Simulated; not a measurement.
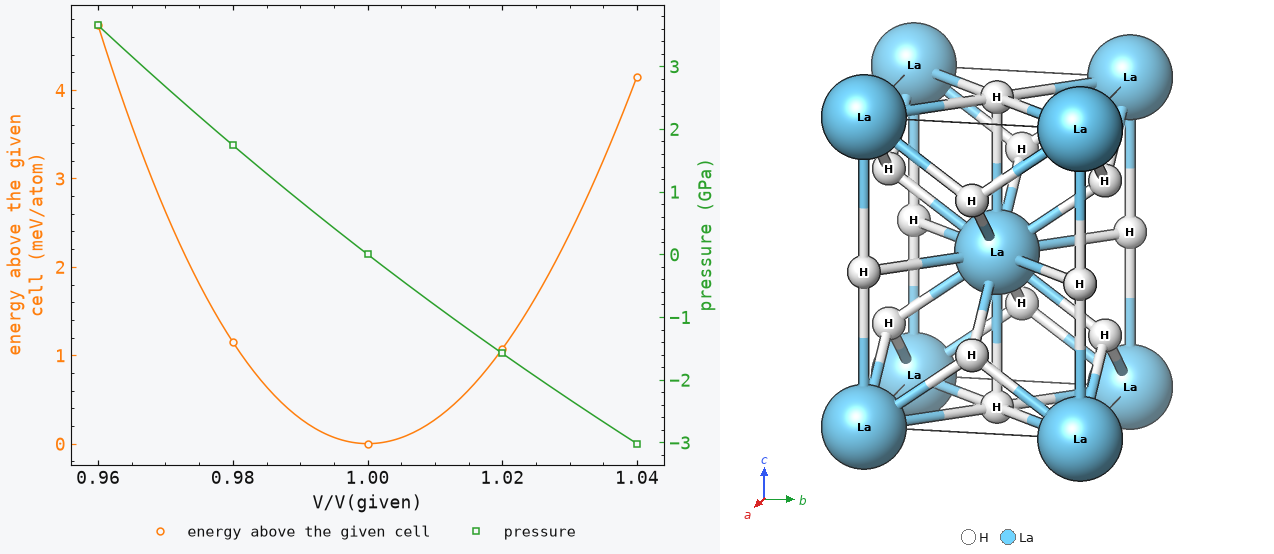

Figure. Energy above the given cell and pressure against V/V(given) for LaH₃, space group I4/mmm (No. 139). The conventional cell is drawn beside the plot.

V(given) is 10.70 Å³/atom.

The energy above the given cell is 4.73 meV/atom at V/V(given) 0.96 and 4.15 meV/atom at 1.04; the lowest computed point is at V/V(given) 1.00 (0.00 meV/atom). The pressure falls from 3.65 GPa at V/V(given) 0.96 to −3.02 GPa at 1.04, and changes sign near 1.00. The bulk modulus is 82.9 GPa. The bulk modulus pressure slope is 3.63. The gap on the k mesh is 0.081 eV.

Calculation: plane-wave density functional theory, PAW datasets, Gaussian smearing 0.05 eV: equation of state, the given zero-pressure cell scaled in volume with shape and atoms relaxed. Level: r2SCAN with D3(BJ)-ATM, no spin polarisation. The state reached is without moments.

- exact exchange fraction: 0
- fraction rule: fixed
- exchange screening: 0 1/Å
- wave cutoff: 500 eV
- k mesh: 8×8×8

Structure:
```xyz
4
Lattice="-1.9524 1.9524 2.8059 1.9524 -1.9524 2.8059 1.9524 1.9524 -2.8059" Properties=species:S:1:pos:R:3 pbc="T T T"
H     0.0000    1.9524    1.4029
H     1.9524    0.0000    1.4029
H     0.0000    0.0000    2.8059
La    0.0000    0.0000    0.0000
```

Keep in mind: a gap on the mesh alone may be smaller or close between its points; no spin-orbit coupling, which matters for these elements.

Run times: 5 of the runs behind this (inputs of 4 atoms) needed 3 to 3.3 s of wall time each (median 3.1 s), on 4 threads of Arm Neoverse V1. Launch command: `dft run input.yaml --threads 4 --pin off --max-ram 6144MiB --backend cpu --events-out ev --progress --plain --runs-dir out`. The hosts were shared, so the times are rough. The program was a development build.
